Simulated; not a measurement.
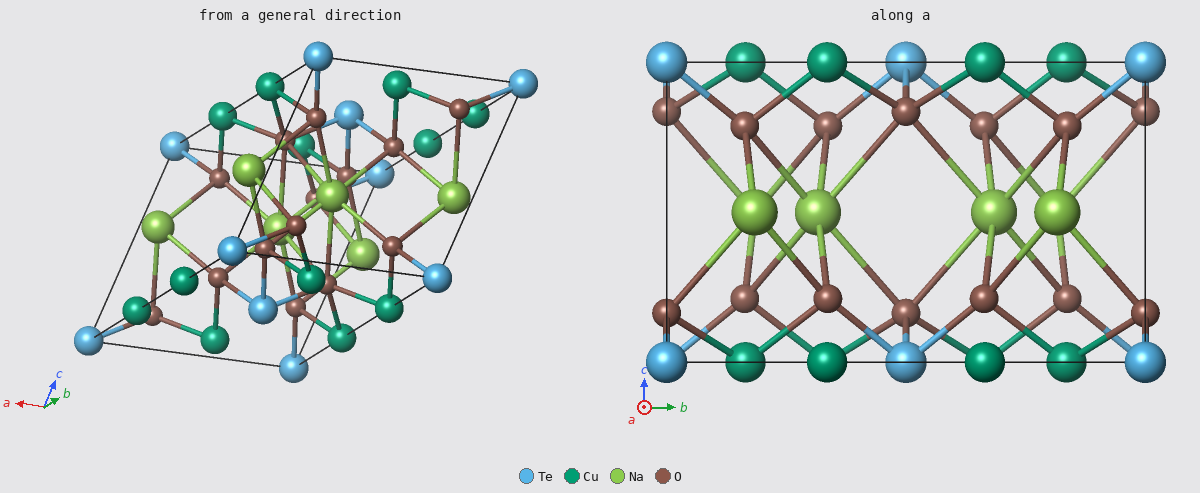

An orthographic ball-and-stick view of the structure, from a general direction and along the a axis. The frame is the conventional unit cell; atoms at its boundary are shown with their periodic copies.

The box has a = 5.80 Å, b = 8.82 Å, c = 6.03 Å, α = 90.00°, β = 113.74°, γ = 90.00°.

**Work out the formula from the picture.**

Na$_{2}$Cu$_{2}$TeO$_{6}$. The cell holds 4 Na, 4 Cu, 2 Te, 12 O, counting shared atoms by their share.

**Which of the Bravais lattices applies?**

Base-centred monoclinic.

The model is a measured structure from the Crystallography Open Database, scaled to 105.0 % of the listed volume; its atoms and cell weren't optimised. It was the input of a calculation with the program.

At this level of theory the cell isn't at rest (stretched, at -5 GPa), so its distances can differ from those at equilibrium, the more so the softer the solid.

The run behind this (11 atoms in its input) took 41 s of wall time on one thread (processor not recorded). The program was a development build.
